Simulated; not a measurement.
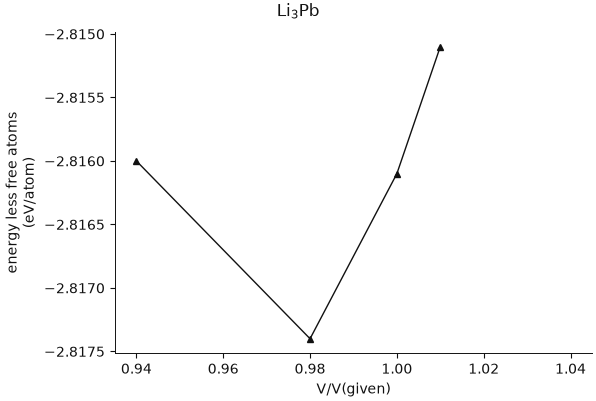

Plotted: energy less free atoms against V/V(given) for Li₃Pb, space group Fm-3m (No. 225).

Cell as given: a = 4.728 Å, b = 4.728 Å, c = 4.728 Å, α = 60.00°, β = 60.00°, γ = 60.00°; 4 atoms.

Calculation: periodic Kohn-Sham DFT of a crystal at fixed atoms, scaled to the stated factor times the given cell, energy less spherical unpolarised free atoms. Level: PBEsol, no spin-orbit coupling.

- method: all-electron LAPW
- relativity: scalar
- k mesh: 11×11×11
- occupations: Fermi–Dirac
- smearing width: 0.05 eV
- basis error target: 1 (meV/atom)
- nucleus: Gaussian

V(given) is 18.69 Å³/atom.

The point at V/V(given) 1.04 is left out of the plot. What does the calculation give there?

```tsv
V/V(given)	energy less free atoms (eV/atom)
1.04	-2.8103
```

Caveats: no spin-orbit coupling on heavy atoms.

Timing: 5 timed runs behind this (inputs of 4 atoms) needed 8.7 to 12 s of wall time each (median 8.9 s), on one thread of Intel Xeon 6975P-C (Granite Rapids). The hosts were shared, so the times are rough. The program was a development build.
